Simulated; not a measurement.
This input was run:

```
crystal:
  lattice:
    - [-3.0807111451, 3.0807111451, 2.4046733561]
    - [3.0807111451, -3.0807111451, 2.4046733561]
    - [3.0807111451, 3.0807111451, -2.4046733561]
  atoms:
    - { symbol: Ta, position: [0.1587898519, 0.6587898519, 0.8175797037] }
    - { symbol: Ta, position: [0.6587898519, 0.8412101481, 0.5] }
    - { symbol: Ta, position: [0.8412101481, 0.3412101481, 0.1824202963] }
    - { symbol: Ta, position: [0.3412101481, 0.1587898519, 0.5] }
    - { symbol: Ni, position: [0.75, 0.75, 0.0] }
    - { symbol: Ni, position: [0.25, 0.25, 0.0] }
basis:
  ecutwfc: 420
kpoints:
  mp_grid: { grid: [10, 10, 10] }
  band_path:
    path:
      - [[0.0, 0.0, 0.0], [0.0, 0.0, 0.5], [-0.5, 0.5, 0.5], [0.0, 0.0, 0.0], [0.40231765, 0.40231765, -0.40231765]]
      - [[-0.40231765, 0.59768235, 0.40231765], [-0.5, 0.5, 0.5]]
      - [[0.0, 0.0, 0.5], [0.25, 0.25, 0.25], [0.0, 0.5, 0.0], [0.0, 0.0, 0.0]]
    npoints: 14
hamiltonian:
  xc: pbesol
scf:
  occupations: { method: gaussian, width: 0.1 }
  n_extra_bands: 15
output:
  forces: true
  stress: true
  eigenvalues: true
  populations: true
  dos: { projected: true, de: 0.02, nscf_kmesh: { grid: [15, 15, 15] } }
  bader: true
  write_density: true
  write_potential: true
  elf: true
  volumetric_format: npy
```

Command:
```bash
dft run input.yaml --threads 1 --pin off --max-ram 2560MiB --backend cpu --events-out ev --progress --plain --runs-dir out
```

Predict the main features of the band structure and density of states. The path is Γ–X–M–Γ–Z|Z0–M|X–P–N–Γ.

A metal: bands cross the Fermi level along this path. The last band that the electron count would fill rises to 0.45 eV above the Fermi level between Γ and Z, leaving holes there, and the next band dips to 0.22 eV below it between Γ and Z, holding electrons: an overlap of 0.66 eV. At X the nearest levels lie 0.24 eV below and 0.08 eV above the Fermi level. The density of states at the Fermi level is about 5.9 per eV and cell (mean within 0.25 eV), or 0.99 per atom.

The run has no spin polarisation, so a magnetic state may lie lower. Spin-orbit coupling is left out, which matters for Ta.

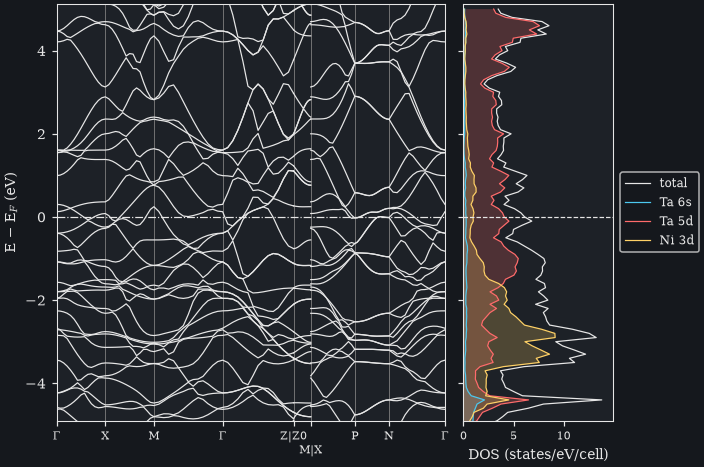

Band structure and density of states. Energies are counted from the Fermi level. The partial curves are projected on Löwdin-orthogonalised atomic shells.

Cost: a run of the PBEsol single point behind this (6 atoms in its input) took 3.2 min (wall time) on one thread of Arm Neoverse V1, with a peak memory of 1 GiB. The host was shared, and the program was a development build.
